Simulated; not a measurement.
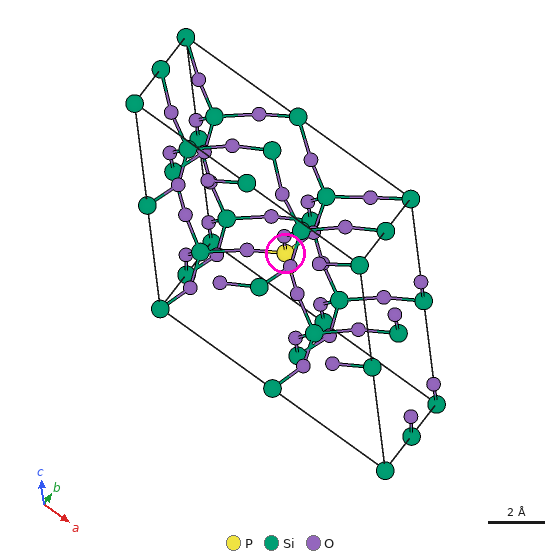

We look at a ball-and-stick model of the crystal slightly off an axis. The wireframe shows the supercell. The host is SiO₂, in a cell of 48 sites, and the cell carries a charge of +1. A ring marks the defect's site.

Describe the defect.

Phosphorus on a silicon site (a substitutional impurity). It is bonded to four O in a tetrahedral arrangement at about 1.5 Å.

The atoms were relaxed in the host's cell with DFT PBE, scalar-relativistic, plane waves, PAW.

Run time: the PBE relaxation behind this (48 atoms in its input) needed 2.4 min of wall time on 4 threads of Arm Neoverse V1, with a peak memory of 2.7 GiB. The machine was shared with other jobs. The program was a development build.
